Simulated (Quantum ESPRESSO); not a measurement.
**Ni$_{3}$Ge: single-point calculation (part 2 of 2)**

The same run, continued: Ni$_{3}$Ge (P1, 4 atoms in the cell); Kohn-Sham DFT of a periodic cell, PBEsol, GBRV 1.5 PBEsol, spin-polarised (Quantum ESPRESSO 7.5); cutoff 925.19 eV, 3×3×3 k-mesh, cold smearing of 0.05 eV, collinear spins. The structure derives from a Materials Project entry.

Geometry of the input (Å; fractional positions):
```
3.5303  0.0000  0.0000
0.0000  3.5303  0.0000
0.0000  0.0000  3.5303
Ge -0.0016  0.0060  -0.0019
Ni 0.5017  0.5011  -0.0011
Ni -0.0058  0.4983  0.5001
Ni 0.4966  0.0054  0.5003
```

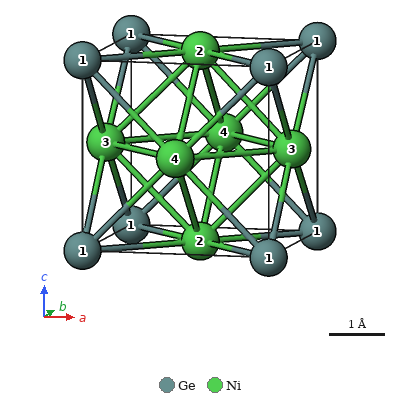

*The structure as given in the input (ball-and-stick view of the cell of the calculation, seen slightly off an axis; atoms are numbered from 1 in the order of the input).*

### The program's output, continued
```
   -84.6522 -84.6191 -84.6186 -45.2709 -45.2707 -45.2703 -45.2143 -45.2141
   -45.2137 -45.0794 -45.0790 -45.0788  -6.2693  -6.2693  -6.2540  -6.2539
    -6.2539   5.6883  13.3090  14.3940  14.3963  14.7892  14.7904  14.7912
    16.7540  16.7562  16.7594  17.2859  17.2933  17.3000  17.6160  17.6230
    17.9297  18.2149  18.2151  18.2157  22.1938  25.0926  25.0938  28.7498
    28.7512  28.7518  31.7260  31.7274  31.7286  34.4589  34.4593  34.4608

          k = 0.0000 0.0000 0.3333 (  2806 PWs)   bands (ev):

   -84.6452 -84.6255 -84.6190 -45.2545 -45.2539 -45.2483 -45.2216 -45.2202
   -45.2135 -45.1054 -45.0895 -45.0883  -6.2657  -6.2541  -6.2540  -6.2530
    -6.2490   6.8597  11.5858  14.1186  14.5753  14.5784  15.0375  15.1414
    16.0182  16.0221  16.2710  16.4738  17.1093  17.1265  17.2107  17.3699
    17.6637  18.2160  20.5358  20.5372  22.9643  25.0497  25.6260  25.6314
    26.2594  29.0231  30.5664  32.2208  32.2220  34.5426  37.5565  37.5732

          k = 0.0000 0.3333 0.3333 (  2830 PWs)   bands (ev):

   -84.6394 -84.6271 -84.6232 -45.2771 -45.2396 -45.2334 -45.2320 -45.2210
   -45.1791 -45.1514 -45.1023 -45.0623  -6.2618  -6.2558  -6.2537  -6.2534
    -6.2374   7.8848  12.2653  12.5529  14.3725  14.6448  15.2293  15.3817
    15.6746  15.7405  16.4995  16.6500  16.8880  17.0255  17.0992  17.2697
    17.5432  17.6265  18.8344  20.6208  22.2072  24.2437  26.9278  27.6261
    28.3290  28.7501  31.1660  31.1941  32.1919  32.7899  34.9813  37.5546

          k = 0.3333 0.3333 0.3333 (  2791 PWs)   bands (ev):

   -84.6355 -84.6273 -84.6268 -45.2811 -45.2731 -45.2728 -45.2039 -45.1821
   -45.1816 -45.1759 -45.0655 -45.0646  -6.2615  -6.2615  -6.2611  -6.2376
    -6.2376   8.6327  12.4509  13.5676  13.5695  15.0336  15.1095  15.1197
    15.8327  15.9139  15.9160  16.4476  16.9617  16.9629  17.2059  17.2077
    17.8783  18.0214  18.5136  18.5174  20.7077  23.1671  23.1731  26.5003
    31.1883  31.5259  31.5291  35.4850  35.4864  36.6720  37.2093  38.4448

          k = 0.3333 0.0000 0.0000 (  2806 PWs)   bands (ev):

   -84.6451 -84.6259 -84.6187 -45.2544 -45.2541 -45.2478 -45.2214 -45.2206
   -45.2137 -45.1052 -45.0891 -45.0888  -6.2657  -6.2541  -6.2541  -6.2530
    -6.2490   6.8597  11.5857  14.1186  14.5766  14.5769  15.0373  15.1411
    16.0175  16.0219  16.2700  16.4744  17.1138  17.1273  17.2050  17.3715
    17.6634  18.2160  20.5372  20.5379  22.9647  25.0529  25.6266  25.6269
    26.2569  29.0247  30.5665  32.2198  32.2231  34.5430  37.5724  37.5730

          k = 0.0000 0.3333 0.0000 (  2806 PWs)   bands (ev):

   -84.6451 -84.6261 -84.6186 -45.2542 -45.2537 -45.2480 -45.2207 -45.2204
   -45.2151 -45.1049 -45.0890 -45.0890  -6.2657  -6.2541  -6.2541  -6.2530
    -6.2490   6.8594  11.5865  14.1181  14.5762  14.5776  15.0381  15.1399
    16.0211  16.0221  16.2671  16.4741  17.1240  17.1266  17.1969  17.3694
    17.6641  18.2165  20.5358  20.5363  22.9659  25.0549  25.6280  25.6291
    26.2569  29.0225  30.5647  32.2191  32.2206  34.5436  37.5741  37.5755

          k = 0.0000-0.3333 0.3333 (  2830 PWs)   bands (ev):

   -84.6394 -84.6271 -84.6232 -45.2772 -45.2397 -45.2332 -45.2321 -45.2210
   -45.1790 -45.1515 -45.1023 -45.0623  -6.2617  -6.2558  -6.2537  -6.2534
    -6.2374   7.8848  12.2659  12.5521  14.3722  14.6447  15.2290  15.3842
    15.6721  15.7403  16.4988  16.6507  16.8890  17.0253  17.0998  17.2694
    17.5434  17.6267  18.8348  20.6203  22.2073  24.2437  26.9274  27.6263
    28.3301  28.7492  31.1669  31.1921  32.1919  32.7909  34.9812  37.5543

          k = 0.3333 0.0000-0.3333 (  2830 PWs)   bands (ev):

   -84.6393 -84.6269 -84.6234 -45.2768 -45.2400 -45.2335 -45.2320 -45.2212
   -45.1786 -45.1514 -45.1026 -45.0621  -6.2617  -6.2558  -6.2537  -6.2534
    -6.2375   7.8850  12.2650  12.5520  14.3747  14.6455  15.2297  15.3824
    15.6678  15.7454  16.4993  16.6498  16.8869  17.0254  17.1012  17.2690
    17.5427  17.6265  18.8345  20.6201  22.2069  24.2415  26.9301  27.6229
    28.3300  28.7535  31.1653  31.1974  32.1898  32.7887  34.9809  37.5556

          k =-0.3333 0.0000-0.3333 (  2830 PWs)   bands (ev):

   -84.6393 -84.6269 -84.6234 -45.2768 -45.2400 -45.2333 -45.2322 -45.2212
   -45.1785 -45.1515 -45.1026 -45.0621  -6.2617  -6.2558  -6.2537  -6.2535
    -6.2375   7.8850  12.2650  12.5520  14.3746  14.6454  15.2290  15.3842
    15.6662  15.7456  16.4988  16.6502  16.8875  17.0254  17.1015  17.2686
    17.5426  17.6266  18.8349  20.6198  22.2069  24.2415  26.9300  27.6229
    28.3302  28.7531  31.1669  31.1960  32.1898  32.7888  34.9812  37.5550

          k = 0.3333-0.3333 0.0000 (  2830 PWs)   bands (ev):

   -84.6393 -84.6273 -84.6230 -45.2775 -45.2392 -45.2330 -45.2310 -45.2225
   -45.1791 -45.1515 -45.1022 -45.0624  -6.2617  -6.2558  -6.2537  -6.2535
    -6.2374   7.8848  12.2648  12.5532  14.3719  14.6445  15.2296  15.3831
    15.6795  15.7313  16.4984  16.6517  16.8909  17.0260  17.1003  17.2685
    17.5438  17.6257  18.8351  20.6207  22.2075  24.2439  26.9254  27.6313
    28.3267  28.7491  31.1582  31.2032  32.1888  32.7911  34.9812  37.5518

          k =-0.3333-0.3333 0.0000 (  2830 PWs)   bands (ev):

   -84.6393 -84.6273 -84.6230 -45.2773 -45.2392 -45.2332 -45.2309 -45.2225
   -45.1792 -45.1513 -45.1022 -45.0624  -6.2618  -6.2558  -6.2537  -6.2534
    -6.2374   7.8848  12.2661  12.5521  14.3722  14.6445  15.2301  15.3781
    15.6859  15.7316  16.5013  16.6490  16.8882  17.0271  17.0973  17.2711
    17.5431  17.6252  18.8342  20.6216  22.2073  24.2441  26.9286  27.6286
    28.3261  28.7492  31.1676  31.1956  32.1887  32.7892  34.9808  37.5540

          k =-0.3333-0.3333 0.3333 (  2791 PWs)   bands (ev):

   -84.6355 -84.6273 -84.6268 -45.2812 -45.2731 -45.2727 -45.2040 -45.1822
   -45.1816 -45.1758 -45.0654 -45.0647  -6.2615  -6.2615  -6.2611  -6.2376
    -6.2376   8.6327  12.4507  13.5675  13.5694  15.0356  15.1091  15.1177
    15.8329  15.9141  15.9160  16.4474  16.9623  16.9631  17.2058  17.2073
    17.8789  18.0213  18.5137  18.5171  20.7078  23.1675  23.1726  26.4998
    31.1899  31.5256  31.5286  35.4850  35.4858  36.6724  37.2102  38.4481

          k =-0.3333 0.3333-0.3333 (  2791 PWs)   bands (ev):

   -84.6355 -84.6274 -84.6266 -45.2815 -45.2732 -45.2725 -45.2034 -45.1825
   -45.1818 -45.1757 -45.0663 -45.0638  -6.2615  -6.2614  -6.2612  -6.2376
    -6.2376   8.6328  12.4504  13.5654  13.5715  15.0404  15.0992  15.1224
    15.8330  15.9124  15.9148  16.4493  16.9625  16.9638  17.2071  17.2083
    17.8763  18.0240  18.5101  18.5198  20.7076  23.1596  23.1792  26.5006
    31.1906  31.5215  31.5317  35.4846  35.4853  36.6727  37.2116  38.4220

          k = 0.3333-0.3333-0.3333 (  2791 PWs)   bands (ev):

   -84.6355 -84.6274 -84.6267 -45.2813 -45.2733 -45.2725 -45.2037 -45.1824
   -45.1816 -45.1758 -45.0662 -45.0639  -6.2615  -6.2614  -6.2611  -6.2376
    -6.2376   8.6327  12.4507  13.5655  13.5714  15.0383  15.1010  15.1228
    15.8338  15.9127  15.9153  16.4484  16.9619  16.9635  17.2065  17.2083
    17.8767  18.0232  18.5104  18.5197  20.7078  23.1603  23.1790  26.5007
    31.1895  31.5220  31.5319  35.4845  35.4859  36.6726  37.2108  38.4237

 ------ SPIN DOWN ----------

          k = 0.0000 0.0000 0.0000 (  2801 PWs)   bands (ev):

   -84.5674 -84.5341 -84.5338 -45.1955 -45.1952 -45.1947 -45.1439 -45.1437
   -45.1432 -44.9798 -44.9794 -44.9793  -6.2705  -6.2705  -6.2553  -6.2552
    -6.2552   5.6810  13.3305  14.4232  14.4258  14.8590  14.8605  14.8611
    16.8113  16.8138  16.8176  17.2797  17.2867  17.2930  17.6694  17.6755
    17.9835  18.3191  18.3196  18.3198  22.2149  25.1127  25.1139  28.7473
    28.7487  28.7493  31.7244  31.7257  31.7269  34.4705  34.4710  34.4724

          k = 0.0000 0.0000 0.3333 (  2806 PWs)   bands (ev):

   -84.5604 -84.5409 -84.5340 -45.1803 -45.1793 -45.1758 -45.1512 -45.1498
   -45.1432 -45.0031 -44.9886 -44.9875  -6.2669  -6.2554  -6.2553  -6.2543
    -6.2502   6.8521  11.5840  14.1453  14.6167  14.6199  15.1145  15.1744
    16.0867  16.0915  16.3105  16.5242  17.1814  17.2057  17.2667  17.4209
    17.7178  18.3205  20.5629  20.5643  22.9718  25.0634  25.6369  25.6424
    26.2711  29.0307  30.5717  32.2239  32.2252  34.5453  37.5606  37.5774

          k = 0.0000 0.3333 0.3333 (  2830 PWs)   bands (ev):

   -84.5546 -84.5421 -84.5385 -45.2061 -45.1675 -45.1618 -45.1600 -45.1506
   -45.1081 -45.0496 -45.0001 -44.9581  -6.2631  -6.2570  -6.2550  -6.2547
    -6.2386   7.8774  12.2681  12.5569  14.4044  14.6697  15.2844  15.4557
    15.7479  15.8013  16.5530  16.7295  16.9389  17.0808  17.1485  17.3159
    17.5919  17.7254  18.9057  20.6528  22.2295  24.2478  26.9429  27.6367
    28.3372  28.7578  31.1673  31.1990  32.2075  32.7944  34.9872  37.5596

          k = 0.3333 0.3333 0.3333 (  2791 PWs)   bands (ev):

   -84.5507 -84.5424 -84.5420 -45.2095 -45.2030 -45.2025 -45.1121 -45.1110
   -45.1055 -45.0995 -44.9611 -44.9603  -6.2628  -6.2628  -6.2624  -6.2388
    -6.2387   8.6270  12.4623  13.5772  13.5792  15.0737  15.1642  15.1732
    15.8856  15.9743  15.9765  16.5102  17.0127  17.0138  17.2650  17.2667
    17.9090  18.1072  18.5759  18.5799  20.7308  23.2028  23.2088  26.5222
    31.1904  31.5222  31.5254  35.4908  35.4921  36.6698  37.2138  38.4436

          k = 0.3333 0.0000 0.0000 (  2806 PWs)   bands (ev):

   -84.5603 -84.5413 -84.5337 -45.1800 -45.1796 -45.1754 -45.1510 -45.1504
   -45.1433 -45.0030 -44.9886 -44.9876  -6.2669  -6.2554  -6.2553  -6.2543
    -6.2502   6.8522  11.5840  14.1454  14.6180  14.6184  15.1143  15.1741
    16.0862  16.0910  16.3095  16.5248  17.1876  17.2063  17.2598  17.4224
    17.7175  18.3206  20.5643  20.5650  22.9722  25.0667  25.6376  25.6379
    26.2686  29.0324  30.5718  32.2230  32.2264  34.5456  37.5766  37.5771

          k = 0.0000 0.3333 0.0000 (  2806 PWs)   bands (ev):

   -84.5604 -84.5408 -84.5340 -45.1801 -45.1795 -45.1757 -45.1501 -45.1497
   -45.1447 -45.0017 -44.9888 -44.9886  -6.2669  -6.2554  -6.2554  -6.2542
    -6.2502   6.8518  11.5847  14.1447  14.6176  14.6190  15.1144  15.1731
    16.0906  16.0918  16.3058  16.5249  17.2019  17.2059  17.2478  17.4201
    17.7179  18.3202  20.5629  20.5634  22.9734  25.0688  25.6389  25.6401
    26.2686  29.0301  30.5700  32.2223  32.2238  34.5463  37.5782  37.5797

          k = 0.0000-0.3333 0.3333 (  2830 PWs)   bands (ev):

   -84.5546 -84.5421 -84.5385 -45.2062 -45.1675 -45.1614 -45.1604 -45.1506
   -45.1081 -45.0497 -45.0001 -44.9581  -6.2630  -6.2570  -6.2549  -6.2547
    -6.2386   7.8774  12.2686  12.5561  14.4041  14.6696  15.2842  15.4581
    15.7458  15.8008  16.5522  16.7300  16.9399  17.0806  17.1491  17.3156
    17.5920  17.7255  18.9061  20.6522  22.2296  24.2478  26.9424  27.6369
    28.3383  28.7569  31.1680  31.1972  32.2075  32.7955  34.9872  37.5593

          k = 0.3333 0.0000-0.3333 (  2830 PWs)   bands (ev):

   -84.5545 -84.5423 -84.5384 -45.2065 -45.1677 -45.1616 -45.1593 -45.1507
   -45.1083 -45.0501 -44.9995 -44.9584  -6.2630  -6.2570  -6.2550  -6.2547
    -6.2386   7.8776  12.2678  12.5560  14.4066  14.6705  15.2843  15.4564
    15.7402  15.8073  16.5524  16.7298  16.9378  17.0805  17.1507  17.3155
    17.5915  17.7256  18.9052  20.6519  22.2293  24.2456  26.9451  27.6336
    28.3382  28.7612  31.1665  31.2023  32.2055  32.7933  34.9869  37.5606

          k =-0.3333 0.0000-0.3333 (  2830 PWs)   bands (ev):

   -84.5545 -84.5423 -84.5384 -45.2065 -45.1677 -45.1616 -45.1593 -45.1507
   -45.1083 -45.0501 -44.9995 -44.9584  -6.2630  -6.2570  -6.2550  -6.2547
    -6.2386   7.8776  12.2678  12.5561  14.4064  14.6704  15.2836  15.4582
    15.7388  15.8073  16.5520  16.7303  16.9384  17.0805  17.1510  17.3151
    17.5915  17.7257  18.9056  20.6516  22.2293  24.2455  26.9450  27.6336
    28.3384  28.7608  31.1680  31.2010  32.2054  32.7933  34.9872  37.5600

          k = 0.3333-0.3333 0.0000 (  2830 PWs)   bands (ev):

   -84.5545 -84.5424 -84.5382 -45.2065 -45.1667 -45.1607 -45.1600 -45.1521
   -45.1082 -45.0497 -44.9999 -44.9583  -6.2630  -6.2570  -6.2549  -6.2547
    -6.2386   7.8775  12.2676  12.5572  14.4038  14.6694  15.2846  15.4570
    15.7561  15.7891  16.5517  16.7313  16.9416  17.0814  17.1495  17.3147
    17.5925  17.7247  18.9064  20.6527  22.2298  24.2480  26.9404  27.6421
    28.3349  28.7568  31.1599  31.2076  32.2045  32.7956  34.9872  37.5568

          k =-0.3333-0.3333 0.0000 (  2830 PWs)   bands (ev):

   -84.5545 -84.5423 -84.5383 -45.2064 -45.1667 -45.1611 -45.1597 -45.1521
   -45.1083 -45.0496 -44.9999 -44.9583  -6.2631  -6.2570  -6.2550  -6.2547
    -6.2386   7.8774  12.2688  12.5562  14.4041  14.6694  15.2851  15.4522
    15.7621  15.7896  16.5546  16.7287  16.9389  17.0825  17.1464  17.3174
    17.5917  17.7241  18.9055  20.6535  22.2296  24.2482  26.9437  27.6393
    28.3343  28.7569  31.1687  31.2006  32.2043  32.7938  34.9868  37.5590

          k =-0.3333-0.3333 0.3333 (  2791 PWs)   bands (ev):

   -84.5507 -84.5424 -84.5420 -45.2097 -45.2028 -45.2025 -45.1123 -45.1110
   -45.1053 -45.0995 -44.9610 -44.9603  -6.2628  -6.2627  -6.2624  -6.2388
    -6.2387   8.6270  12.4621  13.5772  13.5790  15.0754  15.1639  15.1716
    15.8857  15.9746  15.9765  16.5100  17.0132  17.0141  17.2649  17.2664
    17.9096  18.1072  18.5760  18.5796  20.7308  23.2032  23.2083  26.5217
    31.1920  31.5219  31.5249  35.4908  35.4915  36.6702  37.2147  38.4443

          k =-0.3333 0.3333-0.3333 (  2791 PWs)   bands (ev):

   -84.5507 -84.5425 -84.5418 -45.2099 -45.2029 -45.2022 -45.1118 -45.1110
   -45.1053 -45.1000 -44.9619 -44.9594  -6.2628  -6.2627  -6.2624  -6.2388
    -6.2387   8.6271  12.4618  13.5751  13.5811  15.0791  15.1542  15.1773
    15.8855  15.9727  15.9755  16.5120  17.0133  17.0150  17.2661  17.2674
    17.9075  18.1096  18.5722  18.5823  20.7307  23.1954  23.2150  26.5226
    31.1927  31.5176  31.5281  35.4904  35.4910  36.6705  37.2161  38.4228

          k = 0.3333-0.3333-0.3333 (  2791 PWs)   bands (ev):

   -84.5507 -84.5425 -84.5419 -45.2098 -45.2030 -45.2022 -45.1121 -45.1109
   -45.1054 -45.0997 -44.9619 -44.9594  -6.2628  -6.2627  -6.2624  -6.2388
    -6.2387   8.6270  12.4622  13.5752  13.5810  15.0776  15.1556  15.1774
    15.8864  15.9731  15.9761  16.5110  17.0127  17.0148  17.2654  17.2674
    17.9078  18.1088  18.5726  18.5822  20.7308  23.1960  23.2148  26.5226
    31.1917  31.5181  31.5283  35.4903  35.4916  36.6704  37.2154  38.4246

     the Fermi energy is    18.3294 ev

!    total energy              =   -1242.54433689 Ry
     estimated scf accuracy    <          3.7E-10 Ry
     smearing contrib. (-TS)   =      -0.00012789 Ry
     internal energy E=F+TS    =   -1242.54420901 Ry

     The total energy is F=E-TS. E is the sum of the following terms:
     one-electron contribution =    -668.17302903 Ry
     hartree contribution      =     387.64924483 Ry
     xc contribution           =    -163.58917278 Ry
     ewald contribution        =    -798.43125202 Ry

     total magnetization       =     0.16 Bohr mag/cell
     absolute magnetization    =     0.21 Bohr mag/cell

     convergence has been achieved in  21 iterations

     Forces acting on atoms (cartesian axes, Ry/au):

     atom    1 type  1   force =     0.00131427   -0.00667480    0.00209909
     atom    2 type  2   force =    -0.00724296    0.00579812    0.00195537
     atom    3 type  2   force =     0.00668358    0.00937684   -0.00191626
     atom    4 type  2   force =    -0.00075489   -0.00850016   -0.00213820

     Total force =     0.018822     Total SCF correction =     0.000003

     Computing stress (Cartesian axis) and pressure

          total   stress  (Ry/bohr**3)                   (kbar)     P=        4.57
   0.00003183   0.00000005  -0.00000110            4.68        0.01       -0.16
   0.00000005   0.00002923  -0.00000055            0.01        4.30       -0.08
  -0.00000110  -0.00000055   0.00003207           -0.16       -0.08        4.72

=------------------------------------------------------------------------------=
   JOB DONE.
=------------------------------------------------------------------------------=
```

### Key numbers

- outcome: converged
- space group (tolerance 0.01 Å): P1 (1)
- electrons treated: 68
- free energy: −16905.6769 eV
- Fermi energy: 18.329 eV
- gap on the k-point mesh: none (metallic)
- net moment of the cell: 0.16 μB
- integrated absolute moment: 0.21 μB
- pressure: 0.46 GPa
- largest force (length of the vector): 0.300 eV/Å
- hardware: 1 thread of Arm Neoverse V1, 24 GiB of memory available, shared host
- wall time: 2.5 min
- peak memory: 0.32 GiB

### Notes

Points of doubt noted for this run: coarse mesh. The k-point mesh is coarse for a cell of this size, so the results may not be converged.
